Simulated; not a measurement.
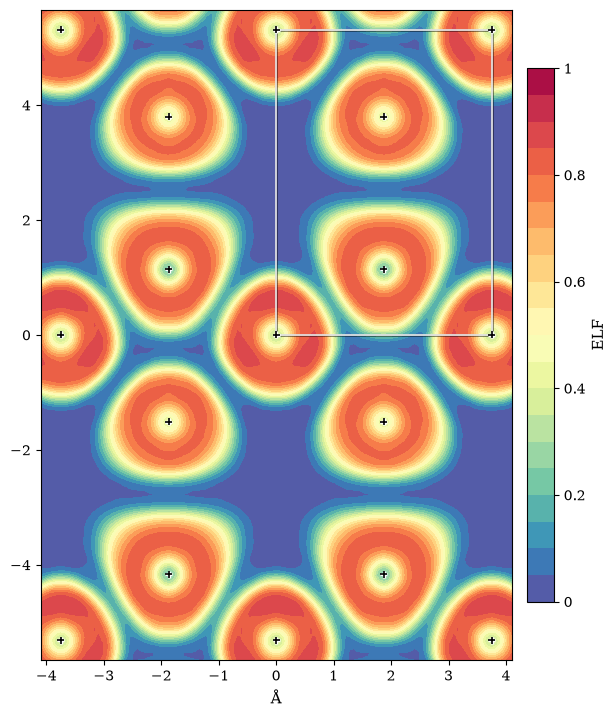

The electron localisation function on a plane through atoms (crosses mark nuclei in the plane).

These are results of DFT PBE, scalar-relativistic, plane waves, PAW, not measurements.

Candidates:
A. YOF, a = 3.75 Å, b = 3.75 Å, c = 5.31 Å, α = 90.00°, β = 90.00°, γ = 90.00°. Space group P4/nmm; a structure from a database of computed crystals, not necessarily the ambient phase; changed on purpose from its base cell (volume × 0.91, shape and atoms relaxed); computed pressure about 14 GPa in this cell.
B. Pd, a = 5.57 Å, b = 5.57 Å, c = 2.79 Å, α = 60.01°, β = 119.99°, γ = 120.00°. Space group Fm-3m.
C. GaN (slab), a = 5.57 Å, b = 5.57 Å, c = 30.73 Å, α = 90.00°, β = 90.00°, γ = 120.00°. Not relaxed (largest force component 1.0 eV/Å).

Which system is this?

Answer. Candidate A: YOF on the (100) plane of the conventional cell, which holds Y, O and F. Y–O (2.19 Å): the ELF peaks at about 0.85 in the valence shell of O, 0.6 Å from its nucleus, and drops to about 0.15 between the two atoms: a closed-shell, largely ionic contact. Y–F (2.41 Å): the ELF is about 0.10 at the midpoint (a largely ionic contact).

Wall-clock times: PBE cell relaxation (4 atoms), 4.8 s on 8 threads; PBE fixed-volume relaxation (6 atoms), 5 s on one thread; PBE single point (24 atoms), 17 s on 8 threads. They ran on AMD EPYC 9R45 (Zen 5). The times give a sense of scale, and aren't a controlled comparison. The hosts were shared with other jobs. The program was a development build.
